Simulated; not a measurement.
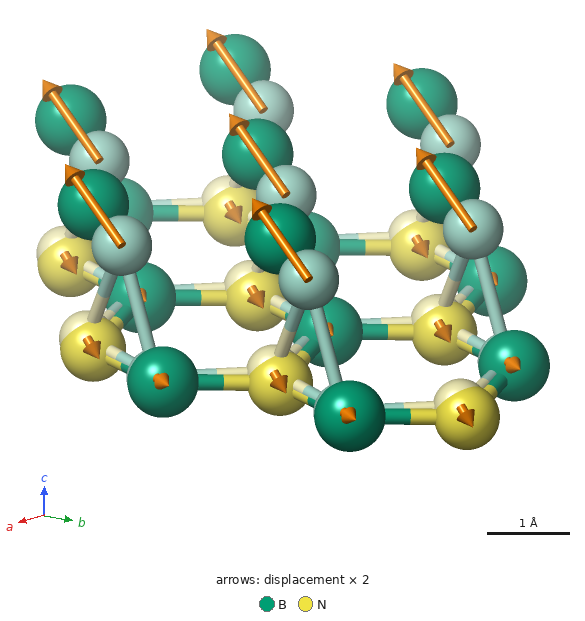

A constrained relaxation of a slab of composition B4N3 (cut from the R3m phase). The starting structure is drawn faded, the final one solid; orange arrows show the displacements, magnified 2 times.

The picture is a ball-and-stick view of the atoms within 4.2 Å of the atom that moves most (axes of the 3 × 3 repeat of the cell, outlined in the plane, without the vacuum), seen from a free direction.

Case: B put at a bridge B-N site. The slab is the (0 0 1) face of BN with B on it. 2 atoms are held fixed.

Level of theory: DFT PBE+D3(BJ), scalar-relativistic, plane waves, PAW. (plane-wave cutoff 420 eV; k-point mesh 12 × 12 × 1; occupations gaussian; smearing width 0.05 eV; collinear spin; dipole correction; atoms relaxed in a fixed cell; force threshold 0.03 eV/Å; at most 70 steps)

Atoms of which element are displaced furthest, and by how much?

Boron: up to 0.68 Å, against 0.16 Å for nitrogen.

What happened in the run?

Over 9 accepted moves (10 points after the start) the energy falls by 1.067 eV per cell of the calculation. Largest force component left free by the constraints: 4.2 eV/Å at the start, 0.017 eV/Å at the end. The line search rejected the trial step at point 8 of the run, counted from 0. The atom that moves furthest is a B atom (0.68 Å at 61° to the normal (+c side)). Largest moves by element: B 0.68 Å, N 0.16 Å. The cell stays as it was. Near-neighbour distances that change, for instance: B–B 1.685 → 2.356 Å, B–N 1.683 → 1.949 Å. Near contacts open: B–B (1.69 → 2.36 Å). The program noted that the starting moments weren't kept.

Limits of the set-up: the periodic images lie only 2.5 Å apart, so the values are limited by the cell's size.

Cost: the PBE+D3(BJ) relaxation behind this (7 atoms in its input) took 11 min (wall time) on one thread of Arm Neoverse V1, with a peak memory of 0.55 GiB. The command was `dft run input.yaml --threads 1 --pin off --max-ram 2560MiB --backend cpu --events-out ev --progress --plain --runs-dir out`. The host was shared, so the time is rough. The program was a development build.
